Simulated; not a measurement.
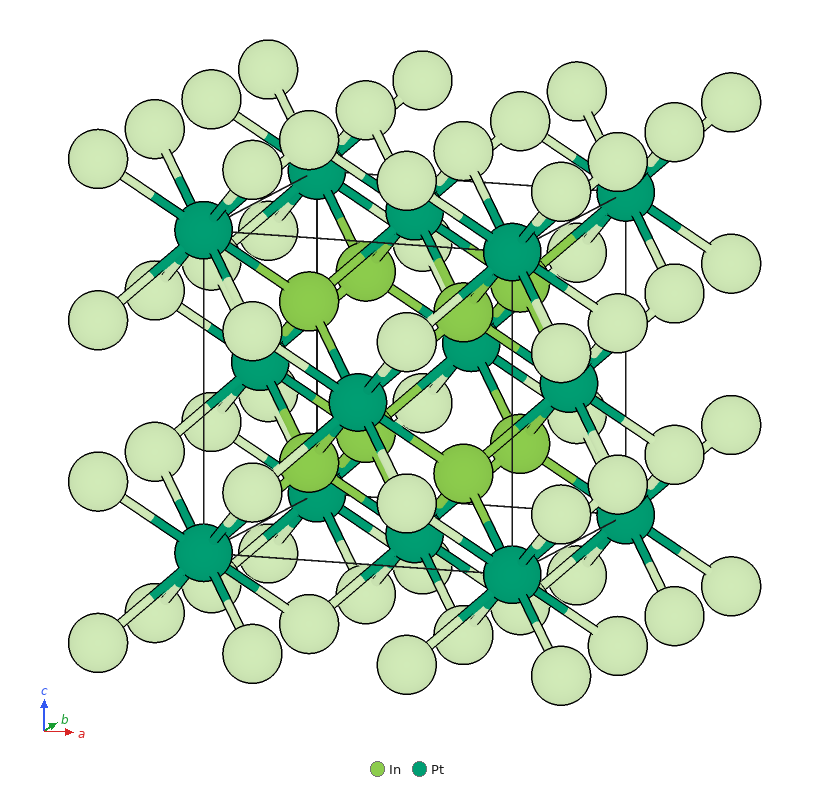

We look at a ball-and-stick model of the crystal slightly off an axis. Thin lines show the conventional unit cell, with boundary atoms drawn in all their periodic places. Every bond is drawn to its end, so some atoms lie outside the box, in fainter colours. Cell: a = 6.411 Å, b = 6.411 Å, c = 6.411 Å, α = 90.00°, β = 90.00°, γ = 90.00°.

In words:

- Chemical formula In2Pt.
- It is face-centred cubic, space group Fm-3m (No. 225).
- The prototype is fluorite (CaF₂ type).
- It has 12 atoms to the cell (8 In, 4 Pt).
- Each In atom has four Pt in a tetrahedral arrangement at about 2.8 Å around it. Each Pt has eight In in a cubic arrangement at about 2.8 Å.
- The bonds build a three-dimensional framework.

The cell started as a structure listed in the Materials Project. Earlier steps of the study may have refined or changed the cell and positions. It went into a calculation with the program.

Timing: the run behind this (3 atoms in its input) needed 36 s of wall time on one thread of Intel Xeon 6975P-C (Granite Rapids), with a peak memory of 1 GiB. The host was shared with other jobs. The program was a development build.
